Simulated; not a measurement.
**HfSiO$_{4}$: density, localisation and related maps**

```
CELL_PARAMETERS angstrom
6.58165 0.00000 0.00000
0.00000 6.58165 0.00000
0.00000 0.00000 5.79239
ATOMIC_POSITIONS crystal
Hf 0.00000 0.00000 0.00000
Hf 0.50000 0.50000 0.50000
Hf 0.00000 0.50000 0.25000
Hf 0.50000 0.00000 0.75000
Si 0.50000 0.00000 0.25000
Si 0.00000 0.50000 0.75000
Si 0.00000 0.00000 0.50000
Si 0.50000 0.50000 0.00000
O 0.00000 0.81462 0.31963
O 0.50000 0.31462 0.81963
O 0.68538 0.00000 0.06963
O 0.18538 0.50000 0.56963
O 0.31462 0.00000 0.06963
O 0.81462 0.50000 0.56963
O 0.00000 0.18538 0.31963
O 0.50000 0.68538 0.81963
O 0.31462 0.50000 0.18037
O 0.81462 0.00000 0.68037
O 0.50000 0.18538 0.43037
O 0.00000 0.68538 0.93037
O 0.00000 0.31462 0.93037
O 0.50000 0.81462 0.43037
O 0.18538 0.00000 0.68037
O 0.68538 0.50000 0.18037
```

Space group I4₁/amd; a cell that goes back to a database of computed crystals (as listed there, or changed since), not necessarily the ambient phase; started from the database structure prototype, which need not be the ambient phase; changed on purpose from its base cell (uniaxial z strain -3.0%); not relaxed (largest force 0.3 eV/Å); computed pressure about 15 GPa in this cell.

Method: DFT, PBE, plane waves, PAW.

In a PAW calculation such maps are meaningful between the atoms, not at the nuclei.

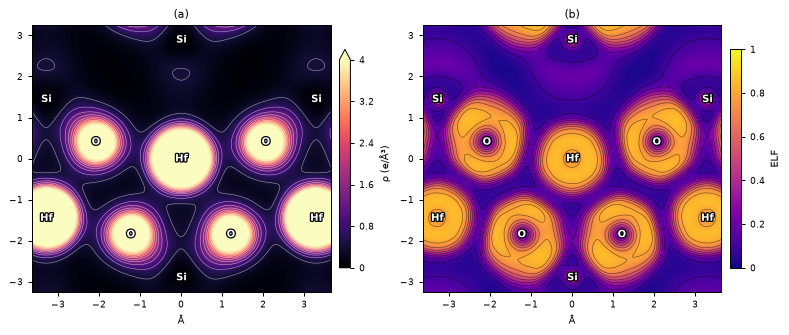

Figure 1. (a) valence pseudo-density; (b) electron localisation function on the (010) plane of the conventional cell.

> What does the map show?

- Atoms in the plane: Hf, Si and O.
- Si–O (1.61 Å): ρ at the midpoint is about 1.3 e/Å³; the ELF peaks at about 0.85 between the atoms: a short, strongly polar bond.
- Hf–O (2.11 Å): ρ at the midpoint is about 0.69 e/Å³; the ELF peaks at about 0.85 in the valence shell of O, 0.6 Å from its nucleus, and drops to about 0.15 between the two atoms: no localised pair shows between them.
- Hf–O (2.22 Å): the density is about 0.54 e/Å³ at the midpoint; the ELF peaks at about 0.85 in the valence shell of O, 0.6 Å from its nucleus, and drops to about 0.15 between the two atoms: no shared electron pair shows on this line.
- Between the atoms the lowest density in this plane is 0.04 e/Å³.
- The features right at Hf lie inside the PAW spheres, where the map follows smoothed inner orbitals and isn't to be read closely.

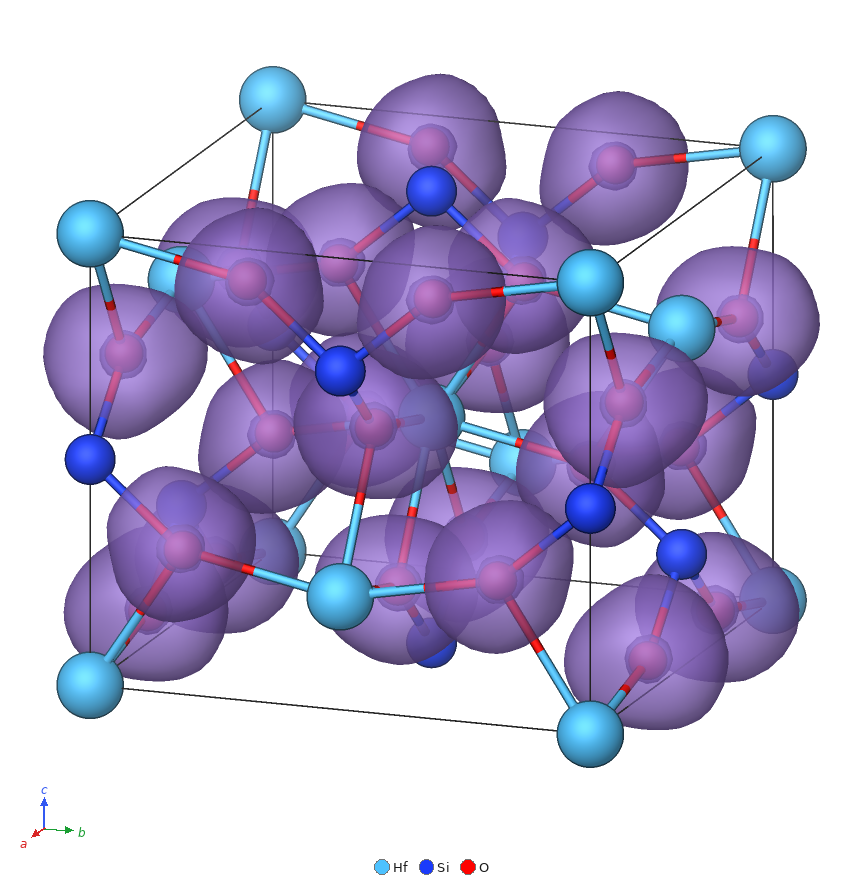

Figure 2. Isosurface of the ELF at 0.6 (purple), seen slightly off an axis. Core shells and regions of very low density are left out. Sticks mark near contacts.

> Where are the electrons localised?

At this value the surface marks out 16 regions on O in which the atom's valence shell and bonds are merged, counted in one cell of 24 atoms. Any copies at cell faces, edges or corners count once.

> Does the calculation give a band gap?

It is gapped, with a Kohn–Sham gap of 5.6 eV on the k-point mesh (the band edges may lie off the mesh, which would make the gap smaller).

Time and hardware: the PBE single point behind this (12 atoms in its input) took 19 s of wall time on one NVIDIA H100 GPU, with 2 threads of AMD EPYC 7R13 (Zen 3). The host was shared, so the time is rough. The program was a development build.
